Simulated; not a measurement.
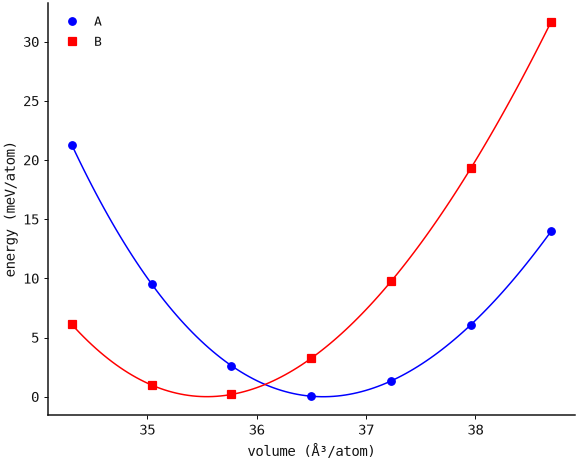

The figure compares two calculations of the energy against volume, each curve from its own zero. The first is for BiTeBr, space group P3m1 (No. 156).

The cell holds 3 atoms.

Method: all-electron LAPW DFT, no spin polarisation; energies at scaled volumes of the given cell, shape and fractions fixed, counted from the fit's minimum, third-order Birch-Murnaghan fit. Level: r2SCAN.

- k mesh: 7×7×4
- occupations: Fermi–Dirac
- smearing width: 0.05 eV
- potentials: all electron LAPW, scalar relativistic
- program settings: basis error eV/atom 0.002

In the second, the level changes from r2SCAN to PBEsol.

Question: Which of A and B is the second calculation, and what did the change do?

Answer: B. The equilibrium volume falls from 36.61 to 35.55 Å³/atom (−2.9 %) and the bulk modulus rises from 41.9 to 42.7 GPa (+1.9 %).

For both, limits of the calculation: spin-orbit coupling left out, heavy elements; the atomic fractions, and in a volume scan the shape, are frozen while scaling, which makes layered, chain and framework solids too stiff.

V0 and the bulk modulus come from third-order Birch–Murnaghan fits.

Wall time of the runs with 3 atoms in the input: PBEsol equation of state, 3.3 min; r2SCAN equation of state, 3.7 min. They ran on 2 threads of AMD EPYC 7R43 (Zen 3). The times give a sense of scale, and aren't a controlled comparison. The hosts were shared, so the times are rough. The program was a development build.
